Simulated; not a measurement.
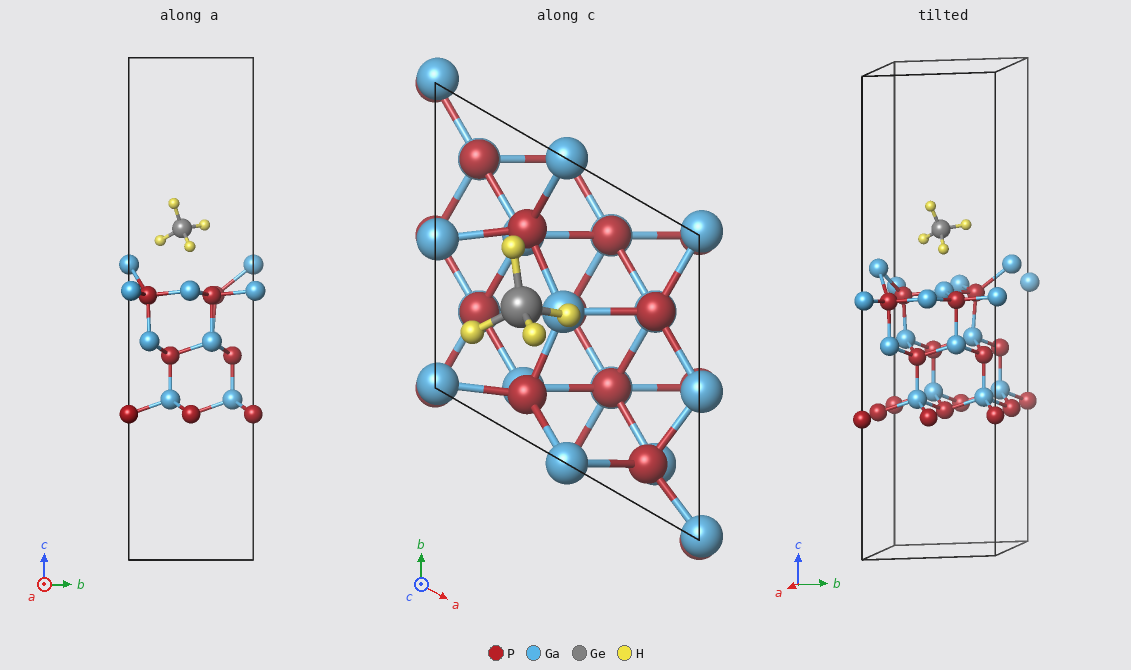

Drawn in the ball-and-stick manner and seen along the a axis, along the c axis and slightly off an axis. The parallelepiped is the simulation cell.

Summary of the structure:

Formula: Ga$_{12}$GeP$_{12}$H$_{4}$. Cell content 12 Ga, 1 Ge, 12 P, 4 H; Z = 1. About every Ge there are four H in a tetrahedral arrangement. The neighbours of H is one Ge.

The cell started as a structure based on an entry of the Crystallography Open Database, from which, or from its relaxed cell, a slab was cut and an adsorbate added. The atoms were relaxed in a fixed cell with DFT PBE+D3(BJ), scalar-relativistic, plane waves, PAW, but for twelve held in place.

Some atoms or directions were held in place while the rest relaxed, and force components of up to 0.6 eV/Å remain.

The PBE+D3(BJ) relaxation behind this (29 atoms in its input) took 12 min on 4 threads of Intel Xeon Platinum 8488C (Sapphire Rapids), with a peak memory of 4.2 GiB. The host was shared, and the program was a development build.
